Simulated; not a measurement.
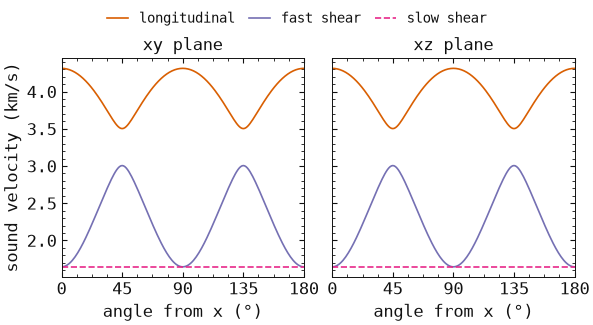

Plotted: sound velocities against the direction of travel in the xy and xz planes, from the elastic constants and the density for SnTe, space group Fm-3m (No. 225).

Structure:
```yaml
crystal:
  lattice:
    - [0.00000, 3.20516, 3.20516]
    - [3.20516, 0.00000, 3.20516]
    - [3.20516, 3.20516, 0.00000]
  atoms:
    - { symbol: Sn, position: [0.00000, 0.00000, 0.00000] }
    - { symbol: Te, position: [0.50000, 0.50000, 0.50000] }
```

Method: elastic stress-strain coefficients at zero temperature from small strains of the given cell, Voigt order xx yy zz yz xz xy, Cartesian axes of the cell vectors; plane waves with PAW datasets, Γ-centred k mesh. Level: PBE, no spin polarisation.

- wave cutoff: 420 eV
- k mesh: 10×10×10
- occupations: Gaussian
- smearing width: 0.01 eV
- ions: relaxed
- strain amplitude: 0.002

Q: How fast does sound travel along the Cartesian axes?

A: Along x the longitudinal wave runs at 4.31 km/s and the transverse ones at 1.64 and 1.64 km/s, the same along y and z; along x + y they run at 3.50, 3.01 and 1.64 km/s (density 6.21 g/cm³).

Caveats: a crossing between the sampled k points may be missed; cell is a saddle point at the zone centre.

The PBE elastic-constant run behind this (2 atoms in its input) needed 70 s (wall time) on one thread of Intel Xeon Platinum 8375C (Ice Lake), with a peak memory of 0.55 GiB. Command: `dft run input.yaml --threads 1 --pin off --max-ram 3072MiB --backend cpu --events-out ev --progress --plain --runs-dir out`. The host was shared with other jobs. The program was a development build.
